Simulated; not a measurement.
**ZrO2: band-structure calculation**

- system: ZrO2 (P4₂/nmc, 6 atoms in the cell)
- method: DFT, r2SCAN, plane waves, PAW, no spin polarisation

The structure derives from a Materials Project entry. The geometry comes from this level: r2SCAN (a point of a series of strains). Figures and captions count atoms from 1; the log counts them from 0 in places.

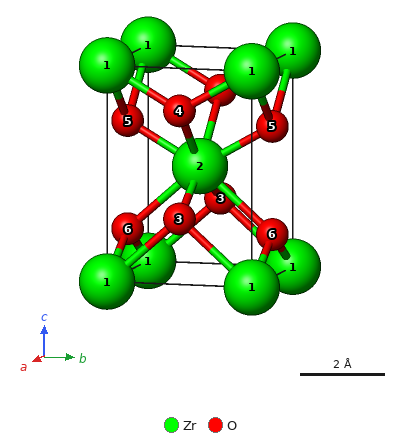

*The input geometry (ball-and-stick view of the cell of the calculation, seen slightly off an axis; atoms are numbered from 1 in the order of the input).*

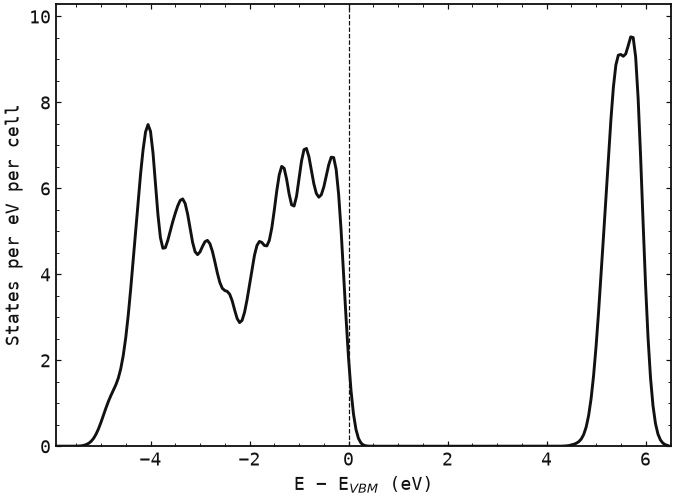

*Density of states (the curve is built from the levels of the k mesh with Gaussians 0.3 eV wide, which also blur the band edges), with energies from the valence-band top.*

There is a gap of 4.60 eV on the k-point mesh. Small ripples come from the finite k-point mesh.

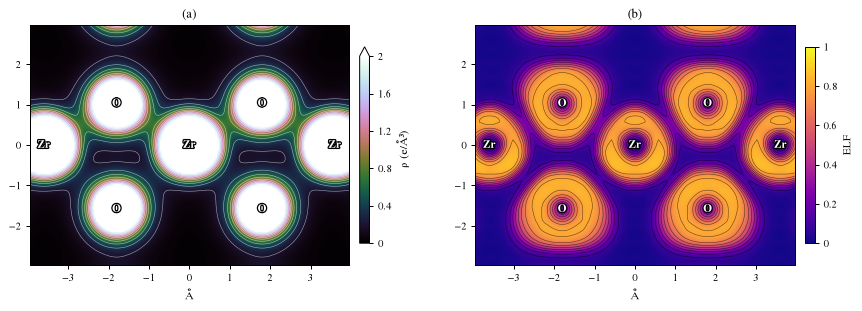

*(a) valence pseudo-density; (b) ELF on the (100) plane of the conventional cell.*

The section cuts through Zr and O sites. Zr–O (2.07 Å): ρ at the midpoint is about 0.72 e/Å³; the ELF peaks at about 0.85 in the valence shell of O, 0.6 Å from its nucleus, and drops to about 0.25 between the two atoms. Zr–O (2.40 Å): the density is about 0.32 e/Å³ at the midpoint; the ELF is about 0.10 at the midpoint (a largely ionic contact). Away from the nuclei the density in this plane falls to 0.02 e/Å³ at its lowest. The strong features right at Zr lie inside the PAW spheres (semicore, d or f shells) and say nothing about bonding. The plotted fields are those of the smooth pseudo-waves, so they aren't physical inside the PAW spheres.

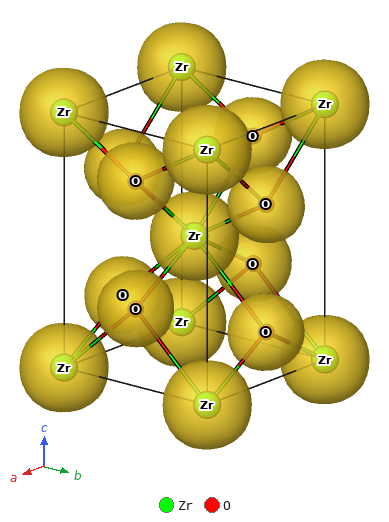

*Isosurface of the valence pseudo-density at 1 e/Å³ (yellow), seen at an oblique angle. Sticks mark near contacts. The outline is the cell set on symmetry axes.*

At this value the density breaks into separate islands; it holds about 65 % of the electrons treated as valence (semicore included). It is pinched off along the Zr–O (2.07 Å) and Zr–O (2.40 Å) contacts. On the grid the lowest density along these lines, outside the cores, is 0.71 e/Å³ (Zr–O, 2.07 Å) and 0.31 e/Å³ (Zr–O, 2.40 Å).

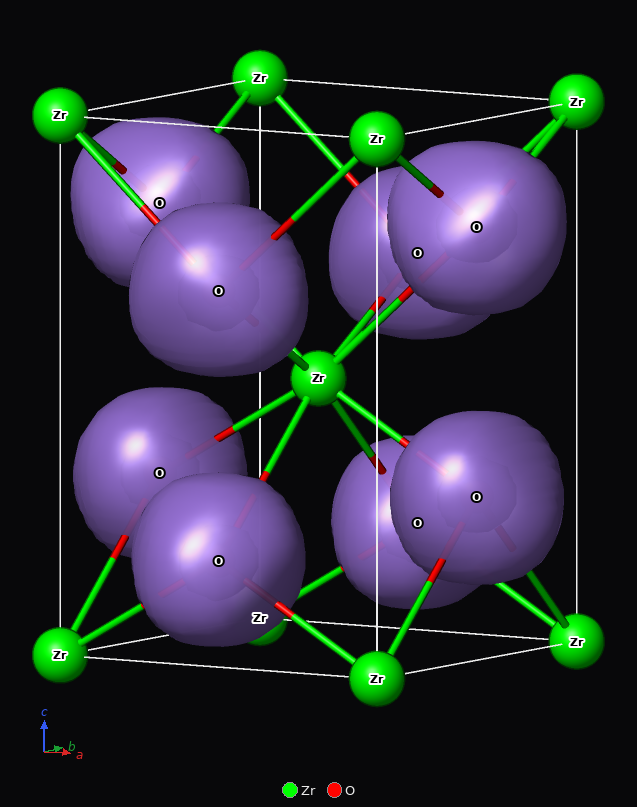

*Isosurface of the electron localisation function at 0.7 (purple), seen at an oblique angle. Core shells and regions of very low density are left out. Sticks mark near contacts. The outline is the cell set on symmetry axes.*

Along the contacts the grid gives the following. Zr–O (2.07 Å): the ELF peaks at about 0.85 in the valence shell of O, 0.6 Å from its nucleus, and drops to about 0.25 between the two atoms. Zr–O (2.40 Å): the ELF is about 0.10 at the midpoint (a largely ionic contact).

The input and output of the run follow.

### Input file
```yaml
crystal:
  lattice:
    - [3.6010285391, 0.0, 0.0]
    - [0.0, 3.6010285391, 0.0]
    - [0.0, 0.0, 5.2271598144]
  atoms:
    - { symbol: Zr, position: [0.0, 0.0, 0.0] }
    - { symbol: Zr, position: [0.5, 0.5, 0.5] }
    - { symbol: O, position: [0.0, 0.5, 0.3030284338] }
    - { symbol: O, position: [0.0, 0.5, 0.8030284338] }
    - { symbol: O, position: [0.5, 0.0, 0.6969715662] }
    - { symbol: O, position: [0.5, 0.0, 0.1969715662] }
kpoints:
  mp_grid: { grid: [8, 8, 6] }
  band_path:
    path:
      - [0.0, 0.0, 0.0]
      - [0.0, 0.5, 0.0]
      - [0.5, 0.5, 0.0]
      - [0.0, 0.0, 0.5]
      - [0.0, 0.5, 0.5]
      - [0.5, 0.5, 0.5]
      - [0.223958, 0.223958, 0.0]
    npoints: 1
hamiltonian:
  xc: r2scan
scf:
  occupations: { method: fixed }
  n_extra_bands: 5
output:
  forces: true
  stress: true
  eigenvalues: true
  write_density: true
  write_potential: true
  elf: true
  volumetric_format: npy
```

Command:
```bash
dft run input.yaml --threads 2 --pin off --max-ram 18432MiB --backend cpu --events-out ev --progress --plain --runs-dir out
```

### What the program printed
```
scf.n_extra_bands = 5 over 24 filled bands (N_el = 48.0): the run solves 29 bands
Engine: dft, x86_64-unknown-linux-gnu
Pseudopotentials: kind: paw
Pseudopotential: Zr, paw, valence charge 12, recommended cutoff 500 eV (meta_gga), Zr.paw
Pseudopotential: O, paw, valence charge 6, recommended cutoff 500 eV (meta_gga), O.paw
Functional definition: r2SCAN
  parameter k0 = 0.174
  parameter k1 = 0.065
  parameter a1 = 4.9479
  exchange = r2scan_x(k0 = k0, k1 = k1, a1 = a1)
  correlation = r2scan_c
Crystal: 6 atoms, lattice volume = 67.783 Å³
Basis set: ecut = 500 eV, 1739 PW (Γ), exchange–correlation on 108×108×160 points (64 copies of the dense FFT grid, shifted against one another)
Bands: 29, of which v1, the nominal top of the filled ones, is band 24 counted from 1 (23 counted from 0)
Symmetry: 16 space group operations
Space group: P42/nmc (ITA 137), of the structure as read, at distance tolerance 4.1e-5 Å
k-points: 60 of 384
Non-local potential: Zr, projectors of the file, l = 0: 3, l = 1: 2, l = 2: 2, l = 3: 2
Non-local potential: O, projectors of the file, l = 0: 2, l = 1: 2, l = 2: 1
PAW form: soft (Blöchl's): semilocal exchange-correlation on the pseudo side does not see the compensation charge
PAW frozen core: Zr, regenerated for the run's functional (the file was generated under x = pbe(κ = 0.804, μ = 0.2195149727645171), c = pbe(β = 0.06672455060314922))
PAW frozen core: O, regenerated for the run's functional (the file was generated under x = pbe(κ = 0.804, μ = 0.2195149727645171), c = pbe(β = 0.06672455060314922))
PAW one-centre angular grid: Zr, 590 points (default); XC on 160 Gauss nodes
PAW one-centre angular grid: O, 302 points (default); XC on 160 Gauss nodes
Initial density: superposition of atomic densities (neutral atoms: chi_scale 0, normalization atom), corrected by the library's trained network
Initial wavefunctions: pseudopotential atomic-orbital guess
Functional: x = r2scan, c = r2scan; τ floored in thin density (d = 2e-4 eV/Å³)
SCF iter   1: F=—  HF=-10676.174440 eV  |F-HF|=—  |Δ(HF+E_count)|=         —  Δρ=1.52e-2  dr2=1.85e-1  dr2_τ=3.82e-1  ethr=1.77e-3  ⟨swp⟩=4.5  Hψ=6488  notcnv=0  defer=103
preconditioner: auto → Resta (q_TF=auto, 2.576 Å⁻¹)  ε∞=3.9  [insulator: Δε(μ)=4.910 eV  Ē_g=17.580 eV  n_scr=20 (ndim 8)  ℏωp=29.9 eV  f_vac=0.019  ε∞_Penn≈3.9]
SCF iter   2: F=—  HF=-10676.296068 eV  |F-HF|=—  |Δ(HF+E_count)|=   1.22e-1  Δρ=6.60e-3  dr2=1.27e-2  dr2_τ=6.68e-3  ethr=3.85e-4  ⟨swp⟩=2.0  Hψ=3301  notcnv=0  defer=151
SCF iter   3: F=—  HF=-10676.295792 eV  |F-HF|=—  |Δ(HF+E_count)|=   2.76e-4  Δρ=2.78e-3  dr2=2.46e-3  dr2_τ=3.49e-4  ethr=2.64e-5  ⟨swp⟩=2.1  Hψ=3213  notcnv=0  defer=180
SCF iter   4: F=—  HF=-10676.295838 eV  |F-HF|=—  |Δ(HF+E_count)|=   4.56e-5  Δρ=3.96e-4  dr2=4.54e-5  dr2_τ=1.09e-5  ethr=5.12e-6  ⟨swp⟩=2.0  Hψ=3097  notcnv=0  defer=179
SCF iter   5: F=—  HF=-10676.295866 eV  |F-HF|=—  |Δ(HF+E_count)|=   2.82e-5  Δρ=8.97e-5  dr2=4.88e-6  dr2_τ=4.27e-7  ethr=9.47e-8  ⟨swp⟩=2.0  Hψ=3074  notcnv=0  defer=61
SCF iter   6: F=—  HF=-10676.295866 eV  |F-HF|=—  |Δ(HF+E_count)|=   2.08e-7  Δρ=2.67e-5  dr2=5.11e-7  dr2_τ=3.77e-8  ethr=1.02e-8  ⟨swp⟩=2.0  Hψ=2640  notcnv=0  defer=64
SCF iter   7: F=-10676.295866 eV  HF=-10676.295866 eV  |F-HF|=1.25e-8  |Δ(HF+E_count)|=   8.80e-8  Δρ=5.25e-6  dr2=2.08e-8  dr2_τ=4.26e-10  ethr=2.08e-10  ⟨swp⟩=14.7  Hψ=12691  notcnv=0
SCF 1 converged in 7 iterations: F = -10676.295866 eV  dr2 = 2.08e-8
  greatest PAW one-centre occupation: 0.990 electrons in one spin orbital (limit 2), on the Zr atom at site 1 (counted from 0), in its partial waves of l = 1
NSCF: frozen V_eff on 7 k-points
SCF converged after 7 iterations
Free energy (F): -10676.295866 eV
Harris-Foulkes:  -10676.295866 eV  (|F-HF|=1.25e-8)
Internal energy: -10676.295866 eV  (E = F + TS)
E sigma→0 (E₀):  -10676.295866 eV
Fermi energy:    10.747047 eV
--- Per-component energies (eV) ---
  E_band       = -185.759712
  E_kinetic    = 1378.164168
  E_local      = -2352.660409  (includes V_loc(G=0)·N_el)
  E_nonlocal   = 339.295157
  E_hartree    = 777.872908
  E_xc         = -610.945275
  E_vxc        = -852.431966  (∫ρ·V_xc dr)
  E_paw        = -6579.202663  (= ΣΔE_a)
  E_vpaw       = -305.698731  (= ΣTr[D̂ρ^β])
  E_aug_tail   = 0.004122  (compensation charges beyond the density's cutoff)
  E_vtau       = 51.817465  (kinetic-family band-sum trace: ∫τ·v_τ [+ j·A + Jᵃ·Aᵃ] dr)
  E_ewald      = -3628.366627
  E_core_change = -0.457247  (= ΣΔE_core)
  E_smearing   = -0.000000  (= −TS)
  E_closure    = 0.000000  (closes the sum)
  Σ components = -10676.295866   (vs F -10676.295866, Δ=0.00e0)
--- Forces (eV/Å), atoms counted from 1 ---
  atom   1  Zr     0.00000000     0.00000000    -0.00000000
  atom   2  Zr     0.00000000     0.00000000     0.00000000
  atom   3  O      0.00000000     0.00000000     0.00272874
  atom   4  O      0.00000000     0.00000000     0.00272874
  atom   5  O      0.00000000     0.00000000    -0.00272874
  atom   6  O      0.00000000     0.00000000    -0.00272874
  max |Σ_I F_I| component: 0.00e0 eV/Å
--- Stress (GPa, compression-positive) ---
        0.041276       0.000000       0.000000
        0.000000       0.041276       0.000000
        0.000000       0.000000       0.010369
  P = ⅓ Tr σ = 0.0310 GPa (0.310 kbar)
--- Band table (eV; the first three rows and the last of 60) ---
  k-point 0: bands = ["-38.1376", "-38.0842", "-16.0119", "-15.4324", "-15.4324", "-15.3348", "-15.2870", "-15.2870", "-7.7495", "-6.5595", "-5.9048", "-5.6603", "5.8786", "6.0853", "6.2616", "6.2616", "8.3162", "8.3162", "9.4310", "9.4310", "10.0364", "10.5938", "10.6424", "10.6424", "15.3516", "15.8533", "16.5357", "16.6193", "17.9527"]
  k-point 1: bands = ["-38.1340", "-38.0878", "-15.9721", "-15.4228", "-15.4228", "-15.3869", "-15.2969", "-15.2969", "-7.6320", "-6.5042", "-6.0464", "-5.7192", "6.0920", "6.3391", "6.3391", "6.3423", "8.0034", "8.0034", "9.6420", "9.6913", "9.6913", "10.1875", "10.6629", "10.6629", "15.4196", "15.9638", "16.4420", "16.6225", "18.2873"]
  k-point 2: bands = ["-38.1243", "-38.0976", "-15.8598", "-15.5234", "-15.3966", "-15.3966", "-15.3235", "-15.3235", "-7.3104", "-6.4051", "-6.3488", "-5.8920", "6.5665", "6.5665", "6.7084", "7.0512", "7.4699", "7.4699", "8.7062", "9.2131", "10.0477", "10.0477", "10.7043", "10.7043", "15.6120", "16.1988", "16.2378", "16.6312", "19.0323"]
  k-point 59: bands = ["-38.0756", "-38.0756", "-15.8353", "-15.8353", "-15.8353", "-15.8353", "-15.4579", "-15.4579", "-5.9813", "-5.9813", "-5.9813", "-5.9813", "6.5086", "6.5086", "6.8826", "6.8826", "8.9524", "8.9524", "8.9524", "8.9524", "9.2786", "9.2786", "10.6724", "10.6724", "16.4367", "16.4367", "16.9714", "16.9714", "17.7388"]
```

### File bands.tsv
```
# k_distance	band_0	band_1	band_2	band_3	band_4	band_5	band_6	band_7	band_8	band_9	band_10	band_11	band_12	band_13	band_14	band_15	band_16	band_17	band_18	band_19	band_20	band_21	band_22	band_23	band_24	band_25	band_26	band_27	band_28
# fermi_ev = 10.747047
# lock_threshold_ev = 1e-6
# [0, 0, 0] at k_distance = 0.000000
# [0, 0.5, 0] at k_distance = 0.872415
# [0.5, 0.5, 0] at k_distance = 1.744831
# [0, 0, 0.5] at k_distance = 3.117213
# [0, 0.5, 0.5] at k_distance = 3.989629
# [0.5, 0.5, 0.5] at k_distance = 4.862044
# [0.223958, 0.223958, 0] at k_distance = 5.770440
# levels_relative_to = fermi_ev
# free_energy_ev = -10676.295866
# largest_residual_norms_ev = 6.864e-4 7.664e-4 1.416e-4 1.851e-4 1.597e-4 1.793e-4 1.409e-4 1.610e-4 3.740e-4 4.188e-4 5.351e-4 5.116e-4 8.018e-4 8.813e-4 6.390e-4 9.110e-4 1.312e-3 1.408e-3 3.144e-4 1.008e-3 1.001e-3 1.129e-3 7.267e-4 9.432e-4 8.604e-4 2.445e-3 9.327e-4 1.755e-3 1.642e-3
0.000000	-48.884652	-48.831274	-26.758954	-26.179457	-26.179457	-26.081815	-26.034086	-26.034086	-18.496585	-17.306503	-16.651814	-16.407325	-4.868479	-4.661750	-4.485435	-4.485435	-2.430810	-2.430810	-1.316035	-1.316035	-0.710610	-0.153221	-0.104680	-0.104680	4.604548	5.106239	5.788691	5.872273	7.205641
0.872415	-48.840277	-48.840277	-26.611094	-26.611094	-26.318033	-26.318033	-26.088951	-26.088951	-17.271392	-17.271392	-16.712231	-16.712231	-4.246290	-4.246290	-3.020130	-3.020130	-2.703748	-2.703748	-2.055566	-2.055566	-1.441268	-1.441268	-0.114905	-0.114905	4.975367	4.975367	5.933106	5.933106	7.196717
1.744831	-48.822696	-48.822696	-26.824050	-26.824050	-26.321434	-26.321434	-26.202334	-26.202334	-17.079613	-17.079613	-16.403165	-16.403165	-5.183759	-5.183759	-2.747715	-2.747715	-2.629116	-2.629116	-1.091195	-1.091195	-0.804485	-0.804485	-0.418832	-0.418832	5.665311	5.665311	5.997510	5.997510	6.820850
3.117213	-48.858008	-48.858008	-26.444616	-26.444616	-26.111537	-26.111537	-26.102916	-26.102916	-17.612555	-17.612555	-16.872973	-16.872973	-3.899379	-3.899379	-3.675820	-3.675820	-3.111274	-3.111274	-2.674633	-2.674633	-0.556430	-0.556430	-0.021827	-0.021827	5.145884	5.145884	5.767348	5.767348	8.967314
3.989629	-48.840235	-48.840235	-26.751005	-26.751005	-26.158900	-26.158900	-26.088674	-26.088674	-17.569036	-17.569036	-16.429474	-16.429474	-3.840924	-3.840924	-3.511978	-3.511978	-2.327982	-2.327982	-1.828526	-1.828526	-1.310193	-1.310193	-0.850314	-0.850314	5.079710	5.079710	5.410629	5.410629	6.994231
4.862044	-48.822671	-48.822671	-26.582339	-26.582339	-26.582339	-26.582339	-26.204920	-26.204920	-16.728396	-16.728396	-16.728396	-16.728396	-4.238475	-4.238475	-3.864470	-3.864470	-1.794655	-1.794655	-1.794655	-1.794655	-1.468449	-1.468449	-0.074667	-0.074667	5.689673	5.689673	6.224396	6.224396	6.991709
5.770440	-48.858767	-48.827650	-26.560317	-26.476356	-26.397904	-26.243295	-26.130055	-26.119856	-17.639284	-16.911111	-16.814111	-16.702670	-4.494887	-4.177198	-3.926993	-3.749737	-2.929679	-2.424206	-2.085812	-1.797606	-0.952825	-0.361563	-0.165519	0.005862	5.402404	5.560532	5.673543	5.757775	7.400911
```

### File rho_z.tsv
```
# z_ang	rho[e/angstrom^3]
# format = dft-planar-average/11
# lattice	3.601028539	0.000000000	0.000000000
# lattice	0.000000000	3.601028539	0.000000000
# lattice	0.000000000	0.000000000	5.227159814
# sites	6
# site	40	0.000000000	0.000000000	0.000000000
# site	40	1.800514270	1.800514270	2.613579907
# site	8	0.000000000	1.800514270	1.583978052
# site	8	0.000000000	1.800514270	4.197557959
# site	8	1.800514270	0.000000000	3.643181763
# site	8	1.800514270	0.000000000	1.029601855
0.000000	6.731583e-1
0.130679	6.728183e-1
0.261358	6.651166e-1
0.392037	6.428841e-1
0.522716	6.223262e-1
0.653395	6.316894e-1
0.784074	6.779398e-1
0.914753	7.420406e-1
1.045432	8.037496e-1
1.176111	8.512938e-1
1.306790	8.700294e-1
1.437469	8.512938e-1
1.568148	8.037496e-1
1.698827	7.420406e-1
1.829506	6.779398e-1
1.960185	6.316894e-1
2.090864	6.223262e-1
2.221543	6.428841e-1
2.352222	6.651166e-1
2.482901	6.728183e-1
2.613580	6.731583e-1
2.744259	6.728183e-1
2.874938	6.651166e-1
3.005617	6.428841e-1
3.136296	6.223262e-1
3.266975	6.316894e-1
3.397654	6.779398e-1
3.528333	7.420406e-1
3.659012	8.037496e-1
3.789691	8.512938e-1
3.920370	8.700294e-1
4.051049	8.512938e-1
4.181728	8.037496e-1
4.312407	7.420406e-1
4.443086	6.779398e-1
4.573765	6.316894e-1
4.704444	6.223262e-1
4.835123	6.428841e-1
4.965802	6.651166e-1
5.096481	6.728183e-1
```

### File v_z.tsv
```
# z_ang	v_es[eV]	v_tot[eV]
# format = dft-planar-average/11
# xc	r2scan
# density_cutoff_ev	2000
# datasets	Zr=:simpson_from_first_knot:soft:shift=0	O=:simpson_from_first_knot:soft:shift=0
# lattice	3.601028539	0.000000000	0.000000000
# lattice	0.000000000	3.601028539	0.000000000
# lattice	0.000000000	0.000000000	5.227159814
# sites	6
# site	40	0.000000000	0.000000000	0.000000000
# site	40	1.800514270	1.800514270	2.613579907
# site	8	0.000000000	1.800514270	1.583978052
# site	8	0.000000000	1.800514270	4.197557959
# site	8	1.800514270	0.000000000	3.643181763
# site	8	1.800514270	0.000000000	1.029601855
0.000000	1.120959e0	-1.006109e1
0.130679	1.477435e0	-9.923758e0
0.261358	2.544000e0	-9.164795e0
0.392037	3.785005e0	-8.163865e0
0.522716	4.880758e0	-7.121162e0
0.653395	5.976217e0	-6.153777e0
0.784074	6.932518e0	-5.406790e0
0.914753	7.378987e0	-5.089412e0
1.045432	7.181437e0	-5.621908e0
1.176111	6.928497e0	-6.250441e0
1.306790	6.857278e0	-6.508725e0
1.437469	6.928497e0	-6.250441e0
1.568148	7.181437e0	-5.621908e0
1.698827	7.378987e0	-5.089412e0
1.829506	6.932518e0	-5.406790e0
1.960185	5.976217e0	-6.153777e0
2.090864	4.880758e0	-7.121162e0
2.221543	3.785005e0	-8.163865e0
2.352222	2.544000e0	-9.164795e0
2.482901	1.477435e0	-9.923758e0
2.613580	1.120959e0	-1.006109e1
2.744259	1.477435e0	-9.923758e0
2.874938	2.544000e0	-9.164795e0
3.005617	3.785005e0	-8.163865e0
3.136296	4.880758e0	-7.121162e0
3.266975	5.976217e0	-6.153777e0
3.397654	6.932518e0	-5.406790e0
3.528333	7.378987e0	-5.089412e0
3.659012	7.181437e0	-5.621908e0
3.789691	6.928497e0	-6.250441e0
3.920370	6.857278e0	-6.508725e0
4.051049	6.928497e0	-6.250441e0
4.181728	7.181437e0	-5.621908e0
4.312407	7.378987e0	-5.089412e0
4.443086	6.932518e0	-5.406790e0
4.573765	5.976217e0	-6.153777e0
4.704444	4.880758e0	-7.121162e0
4.835123	3.785005e0	-8.163865e0
4.965802	2.544000e0	-9.164795e0
5.096481	1.477435e0	-9.923758e0
```

### Key numbers

| quantity | value |
| --- | --- |
| outcome | converged |
| space group (tolerance 0.01 Å) | P4₂/nmc (137) |
| electrons treated | 48 |
| free energy | −10676.2959 eV |
| Fermi energy | 10.747 eV |
| gap on the k-point mesh | 4.60 eV |
| pressure | 0.03 GPa |
| largest force (length of the vector) | 0.003 eV/Å |
| hardware | 2 threads of AMD EPYC (Zen 3), 264 GiB of memory available, shared host |
| wall time | 6.7 s (CPU time 13 s) |
| peak memory | 0.69 GiB |
